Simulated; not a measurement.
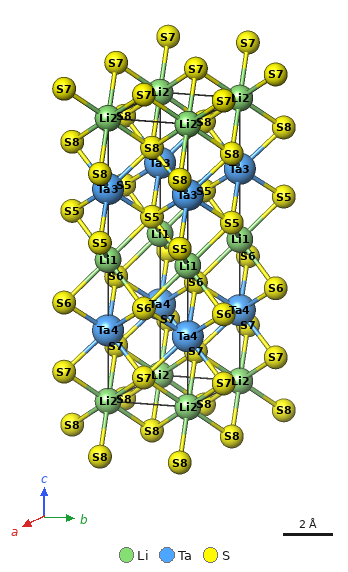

Starting structure of a crystal of LiTaS2 (built on the database structure type). Style: ball-and-stick. Shown: the cell of the calculation, from a free direction.

Theory: DFT, PBE, plane waves, PAW.

Input file:
```yaml
crystal:
  lattice:
    - [3.3486133784, 0.0, 0.0]
    - [-1.6743066892, 2.8999842531, 0.0]
    - [0.0, 0.0, 12.88805856]
  atoms:
    - { symbol: Li, position: [0.0, 0.0, 0.5] }
    - { symbol: Li, position: [0.0, 0.0, 0.0] }
    - { symbol: Ta, position: [0.0, 0.0, 0.75] }
    - { symbol: Ta, position: [0.0, 0.0, 0.25] }
    - { symbol: S, position: [0.66666667, 0.33333333, 0.62787625] }
    - { symbol: S, position: [0.33333333, 0.66666667, 0.37212375] }
    - { symbol: S, position: [0.33333333, 0.66666667, 0.12787625] }
    - { symbol: S, position: [0.66666667, 0.33333333, 0.87212375] }
kpoints:
  mp_grid: { grid: [12, 12, 2] }
hamiltonian:
  xc: pbe
scf:
  occupations: { method: fermi_dirac, width: 0.02 }
relax:
  f_tol: 0.005
  cell: {}
```

Command:
```bash
dft run input.yaml --threads 4 --pin off --max-ram 5529MiB --backend cpu --events-out ev --progress --plain --runs-dir out
```

Predict the outcome.

The energy falls by 0.5 meV per atom in 3 accepted moves (4 points after the start). The largest force component goes from 0.071 to 0.00081 eV/Å. Pressure: 1.13 GPa at the start and 0.02 GPa at the end. At 1 point the geometry stayed and the basis and grid were re-selected for the new cell (energy shift of less than 0.05 meV per atom at most each time). The atoms keep their places relative to the cell (all moves are under 0.005 Å). Cell: a = b 3.349 → 3.357 Å (+0.2 %), c 12.888 → 12.957 Å (+0.5 %). Volume +1.0 %. Among the contacts that change: Li1–S5 2.540 → 2.552 Å, Ta3–Ta3 3.349 → 3.357 Å, Ta3–S5 2.493 → 2.499 Å. The space group stays P6_3/mmc (No. 194). The run took 6.7 s on 4 threads of Intel(R) Xeon(R) Platinum 8488C (Sapphire Rapids) (shared host), peak memory 0.69 GiB.
